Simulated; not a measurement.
Cell and atoms:

```cif
data_structure
_symmetry_space_group_name_H-M 'P 1'
_symmetry_Int_Tables_number 1
_cell_length_a 2.3593
_cell_length_b 2.3593
_cell_length_c 2.3593
_cell_angle_alpha 90.000
_cell_angle_beta 90.000
_cell_angle_gamma 90.000
_cell_volume 13.13
loop_
_atom_site_label
_atom_site_type_symbol
_atom_site_fract_x
_atom_site_fract_y
_atom_site_fract_z
_atom_site_occupancy
Fe1 Fe 0.00000 0.00000 0.00000 1
```

**What does this file describe?**

The element is iron. The lattice is primitive cubic and the space group Pm-3m (No. 221). Its structure type: simple cubic (α-Po type). The cell holds one atom. Each Fe has six Fe in an octahedral arrangement at 2.36 Å. The bonds build a three-dimensional framework.

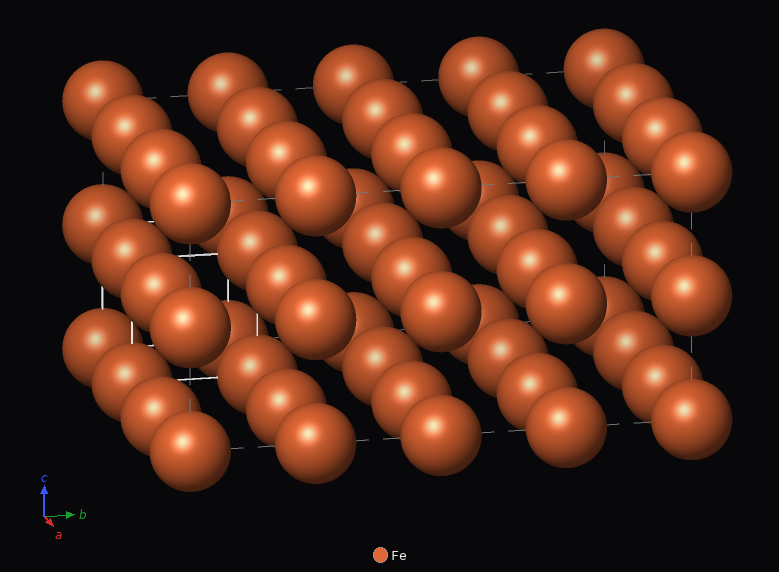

Spheres-only drawing of the structure, looking slightly off an axis. The conventional unit cell (solid box) is repeated to 3×4×2 cells. Colours: iron orange.

Its origin is a structure as deposited in the Crystallography Open Database, with elements exchanged, so it need not be a known form of the compound. The geometry comes from a coarse first relaxation with DFT PBEsol, scalar-relativistic, plane waves, PAW.

Cost: the PBEsol cell relaxation behind this needed 9.7 s of wall time on one thread of Arm Neoverse V1, with a peak memory of 0.27 GiB. The command was `dft run input.yaml --threads 1 --pin off --max-ram 2560MiB --backend cpu --events-out ev --progress --plain --runs-dir out`. The host was shared with other jobs. The program was a development build.
